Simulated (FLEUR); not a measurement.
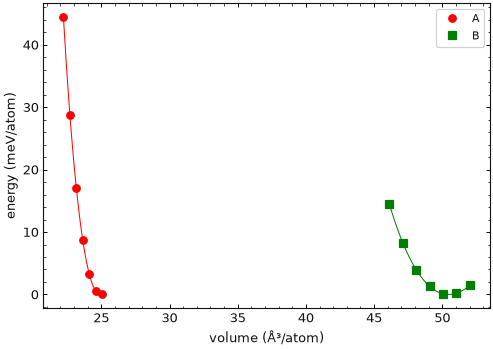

The figure compares two calculations of the energy against volume, each curve from its own zero. The first is for AgBr, space group Fm-3m (No. 225).

The cell holds 2 atoms.

Computed with FLEUR MaX-R8.1 (later development tree): all-electron LAPW DFT, no spin polarisation; energies at scaled volumes of the given cell, shape and fractions fixed, counted from the fit's minimum, third-order Birch-Murnaghan fit. Level: PBE.

- k mesh: 8×8×8
- occupations: Fermi–Dirac
- smearing width: 0.05 eV
- potentials: all electron
- program settings: basis FLAPW, kmax 3.8 1/bohr

In the second, Ag is replaced by Cs on all its sites, which gives CsBr in the same structure.

Q: Which of A and B is the second calculation, and what did the change do?

A: B. The equilibrium volume rises from 24.93 to 50.46 Å³/atom (+102 %) and the bulk modulus falls from 37.2 to 10.3 GPa (−72 %).

V0 and the bulk modulus come from third-order Birch–Murnaghan fits.
